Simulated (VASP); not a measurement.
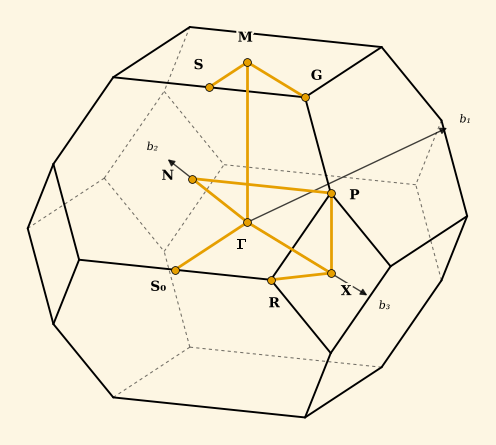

Crystal: BaO2, the geometry relaxed with VASP Kohn-Sham DFT of a periodic cell, rev-vdW-DF2, VASP PAW PBE potentials, recommended (VASP 6.6.1). The first Brillouin zone and its special points. All values are computed from the atomic coordinates in the standard setting (tolerance 0.002 Å).

Space group No. 139, I4/mmm; a = 3.829 Å, b = 3.829 Å, c = 6.894 Å, α = 90.00°, β = 90.00°, γ = 90.00°.

Labels and path follow the convention of Hinuma et al. (2017), as computed by seekpath; the arrows show the directions of the reciprocal primitive vectors b₁, b₂, b₃, in which coordinates are given; lengths include the factor 2π.

Question: List the special points with their coordinates and distances from Γ.

Answer:
```json
{"point": "Γ", "k₁": "0", "k₂": "0", "k₃": "0", "length of k (1/Å)": "0.000"}
{"point": "M", "k₁": "1/2", "k₂": "1/2", "k₃": "−1/2", "length of k (1/Å)": "0.911"}
{"point": "X", "k₁": "0", "k₂": "0", "k₃": "1/2", "length of k (1/Å)": "1.160"}
{"point": "P", "k₁": "1/4", "k₂": "1/4", "k₃": "1/4", "length of k (1/Å)": "1.247"}
{"point": "N", "k₁": "0", "k₂": "1/2", "k₃": "0", "length of k (1/Å)": "0.939"}
{"point": "S₀", "k₁": "−0.327", "k₂": "0.327", "k₃": "0.327", "length of k (1/Å)": "1.074"}
{"point": "S", "k₁": "0.327", "k₂": "0.673", "k₃": "−0.327", "length of k (1/Å)": "1.074"}
{"point": "R", "k₁": "−0.154", "k₂": "0.154", "k₃": "1/2", "length of k (1/Å)": "1.214"}
{"point": "G", "k₁": "1/2", "k₂": "1/2", "k₃": "−0.154", "length of k (1/Å)": "1.214"}
```

Question: What is the zone's volume?

Answer: (2π)³ over the primitive cell's volume of 50.54 Å³: 4.91 Å⁻³.

Time and hardware: the rev-vdW-DF2 cell relaxation behind this (3 atoms in its input) took 8.8 min (wall time) on one MPI rank of Intel Xeon 6975P-C (Granite Rapids). The command was `mpirun -np 1 vasp_std > vasp.out`. The host was shared with other jobs.
